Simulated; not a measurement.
# Calculations on HfS$_{2}$ and related structures

### Relaxation

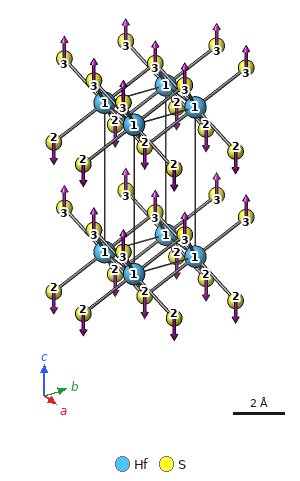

A relaxation of crystalline HfS₂ (set up in P-3m1). The starting structure is drawn; purple arrows show the displacements (the part carried along by the change of the cell is left out), 10 times their true length.

The picture is a ball-and-stick view of the cell of the calculation, seen slightly off an axis.

Method: DFT PBE+D3(BJ), scalar-relativistic, plane waves, PAW. (plane-wave cutoff 420 eV; k-point mesh 9 × 9 × 6; occupations gaussian; smearing width 0.02 eV; no spin polarisation; cell and atoms relaxed; force threshold 0.005 eV/Å; at most 80 steps)

> Which element moves most?

Sulfur: up to 0.094 Å, against 0.000 Å for hafnium.

> What did the optimiser do to the structure, and how much energy did it gain?

After 4 accepted moves (7 points after the start) the energy has fallen by 9.4 meV per atom. The largest force component goes from 0.23 to 0.00075 eV/Å. Pressure: −0.51 GPa at the start and −0.01 GPa at the end. The line search rejected the trial steps at points 1, 5 of the run, counted from 0. At 1 point the geometry stayed and the basis and grid were re-selected for the new cell (energy shift of 0.2 meV per atom at most each time). The largest moves relative to the cell, 0.094 Å, are those of S2 and S3. S2 goes along −c. Hf stays in place. The drawn cell changes as follows: a = b 3.640 → 3.606 Å (−0.9 %), c 6.056 → 5.770 Å (−4.7 %); the volume changes by −6.5 %. The space group stays P-3m1 (No. 164).

### Relaxation

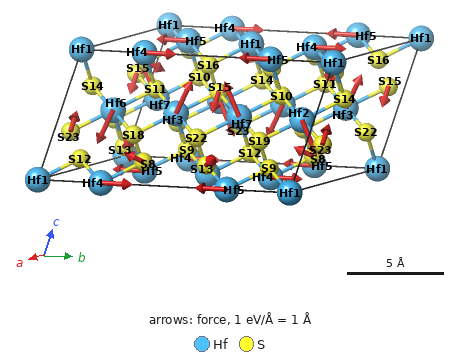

Starting geometry of a defect cell of composition Hf₇S₁₆ (cell charge −4) with the computed forces as red arrows. A ball-and-stick model of the conventional cell (2 times the calculation's cell), seen slightly off an axis. Lengths and directions refer to the drawn axes.

Case: Hf vacancy, atoms relaxed.

Level of theory: DFT PBE+D3(BJ), scalar-relativistic, plane waves, PAW.

Input
```yaml
crystal:
  lattice:
    - [-5.4095179643, 3.1231866529, 5.7701087873]
    - [5.4095179643, -3.1231866529, 5.7701087873]
    - [3.6063453096, 6.2463733058, -5.7701087873]
  atoms:
    - { symbol: Hf, position: [0.0, 0.0, 0.0] }
    - { symbol: Hf, position: [0.375, 0.875, 0.25] }
    - { symbol: Hf, position: [0.875, 0.375, 0.25] }
    - { symbol: Hf, position: [0.75, 0.75, 0.5] }
    - { symbol: Hf, position: [0.25, 0.25, 0.5] }
    - { symbol: Hf, position: [0.125, 0.625, 0.75] }
    - { symbol: Hf, position: [0.625, 0.125, 0.75] }
    - { symbol: S, position: [0.4154901904, 0.5821568571, 0.25] }
    - { symbol: S, position: [0.9154901904, 0.0821568571, 0.25] }
    - { symbol: S, position: [0.2904901904, 0.9571568571, 0.5] }
    - { symbol: S, position: [0.7904901904, 0.4571568571, 0.5] }
    - { symbol: S, position: [0.6654901904, 0.8321568571, 0.75] }
    - { symbol: S, position: [0.1654901904, 0.3321568571, 0.75] }
    - { symbol: S, position: [0.0404901904, 0.7071568571, 0.0] }
    - { symbol: S, position: [0.5404901904, 0.2071568571, 0.0] }
    - { symbol: S, position: [0.3345098096, 0.1678431429, 0.25] }
    - { symbol: S, position: [0.8345098096, 0.6678431429, 0.25] }
    - { symbol: S, position: [0.2095098096, 0.5428431429, 0.5] }
    - { symbol: S, position: [0.7095098096, 0.0428431429, 0.5] }
    - { symbol: S, position: [0.5845098096, 0.4178431429, 0.75] }
    - { symbol: S, position: [0.0845098096, 0.9178431429, 0.75] }
    - { symbol: S, position: [0.9595098096, 0.2928431429, 0.0] }
    - { symbol: S, position: [0.4595098096, 0.7928431429, 0.0] }
total_charge: -4
basis:
  ecutwfc: 420
kpoints:
  mp_grid: { grid: [4, 4, 4] }
hamiltonian:
  xc: pbe
  dispersion: d3bj
scf:
  occupations: { method: gaussian, width: 0.05 }
output:
  forces: true
  stress: true
  eigenvalues: true
relax:
  adjacent_minimum: "off"
  f_tol: 0.02
  max_steps: 50
```

Run as
```bash
dft run input.yaml --threads 4 --pin off --max-ram 9216MiB --backend cpu --events-out ev --progress --plain --runs-dir out
```

**Is this structure relaxed? If not, where do the atoms go?**

It isn't relaxed: the largest force vector, on Hf atoms, is 2.04 eV/Å. The atoms end up moving mostly along the starting forces (cosine between the two patterns 0.87). The largest moves, 0.11 Å, are those of Hf2, Hf3, Hf6 and Hf7. Hf3 goes roughly along [1 1 3]. By element the largest moves are Hf 0.11 Å, S 0.11 Å. The cell stays as it was. Some distances before and after: Hf2–S8 2.541 → 2.425 Å, Hf2–S23 2.541 → 2.426 Å, Hf2–Hf4 3.606 → 3.496 Å, Hf4–S17 2.541 → 2.448 Å. Among the angles between lasting bonds that change: S8–Hf2–S23 89.6° → 97.1°, S8–Hf2–S16 180.0° → 173.6°, S10–Hf2–S23 180.0° → 174.6°. After 5 accepted moves (6 points after the start) the energy has fallen by 0.958 eV per cell of the calculation. Largest force component: 2 eV/Å at the start, 0.0045 eV/Å at the end. The line search rejected the trial step at point 3 of the run, counted from 0.

Limits of the set-up: the cell is charged, on a uniform background, and energies carry no finite-size correction.

### Vacancy jump

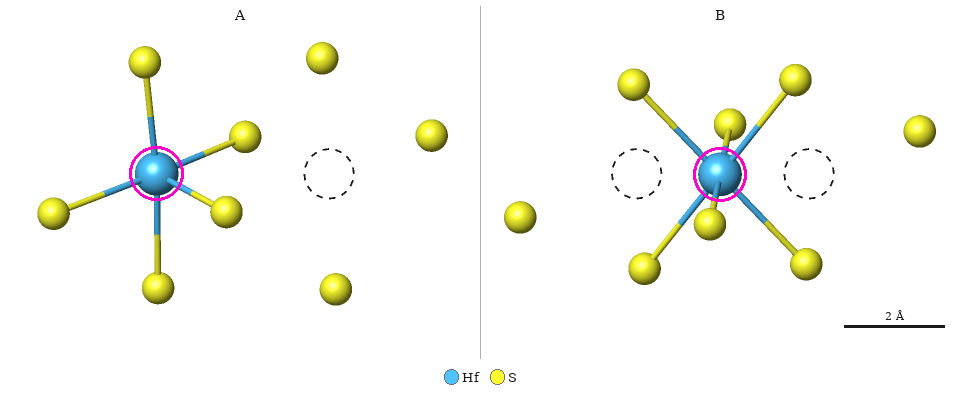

A vacancy jump of hafnium in HfS$_{2}$ (P-3m1 phase), in a cell of charge −4 (on a uniform background) with 23 atoms, whose images lie 8.5 Å apart. One frame is the relaxed vacancy; in the other the neighbouring Hf atom (ringed) was set half-way along its jump of 3.61 Å and all atoms were relaxed in the symmetry of that start. Dashed circles mark empty sites. A ball-and-stick model of the slice 3.8 Å thick through the jump, out to 4.2 Å from its middle, seen across the jump.

Level of theory: DFT PBE+D3(BJ), scalar-relativistic, plane waves, PAW. (plane-wave cutoff 420 eV; k-point mesh 4 × 4 × 4; occupations gaussian; smearing width 0.05 eV; no spin polarisation; atoms relaxed in a fixed cell; force threshold 0.02 eV/Å).

Which frame is the half-way one, and how far apart are the two in energy?

Answer. Frame B is the half-way start after relaxation. It lies 2.34 eV above the relaxed vacancy. The atom stays half-way, on the straight line. The symmetry of the start was kept and can hold it there, so for a path with one hump at the middle this is the barrier or an upper bound to it. There it has 6 S as nearest neighbours, the closest at 2.38 Å. The gap on the mesh is 1.06 eV with the relaxed vacancy and 0.72 eV half-way.

Limits of the set-up: the cell is charged, on a uniform background, and energies carry no finite-size correction.

Timing: of two of the runs behind this (PBE+D3(BJ) relaxation; inputs of 23 atoms), the shorter took 2.4 min of wall time and the longer 6 min, on 4 threads (processor not recorded). The program was a development build.
